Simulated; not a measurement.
Read the following structure.

```xyz
4
Lattice="2.5122 0.0000 0.0000 -1.2561 2.1756 0.0000 0.0000 0.0000 8.3432" Properties=species:S:1:pos:R:3 pbc="T T T"
B     0.0000    1.4504    2.0858
B     1.2561    0.7252    6.2574
N     0.0000    1.4504    6.2574
N     1.2561    0.7252    2.0858
```

Interpret the file: composition, symmetry and coordination.

Answer. The solid is BN. The space group is P6_3/mmc (No. 194); the lattice is primitive hexagonal. With Z = 2, the cell contains 2 B, 2 N. The polyhedra are BN3 triangles; they share corners. Each B has three N in a trigonal planar arrangement at 1.45 Å. Each N has three B in a trigonal planar arrangement at 1.45 Å. The contacts within bonding distance build BN layers parallel to (001).

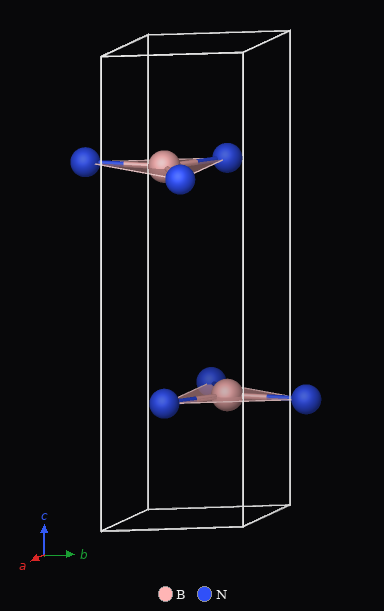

Shown here is a polyhedral view of the crystal, taken slightly off an axis. Thin lines show the conventional unit cell, with boundary atoms drawn in all their periodic places. Some neighbours outside the box are added. Colours: boron pink, nitrogen blue.

The model was built from a structure listed in the Materials Project. Earlier steps of the study, as a rule a relaxation of our own, may have changed the cell and positions, so they can lie some per cent off the listed ones. It was run through an electronic-structure code as a DFT input.

A run of the PBE single point behind this (48 atoms in its input) took 2.5 s (wall time) on 4 threads of Intel Xeon 6975P-C (Granite Rapids), with a peak memory of 1.8 GiB. Command: `dft run input.yaml --threads 4 --pin off --max-ram 6144MiB --backend cpu --events-out ev --progress --plain --runs-dir out`. The host was shared, so the time is rough. The program was a development build.
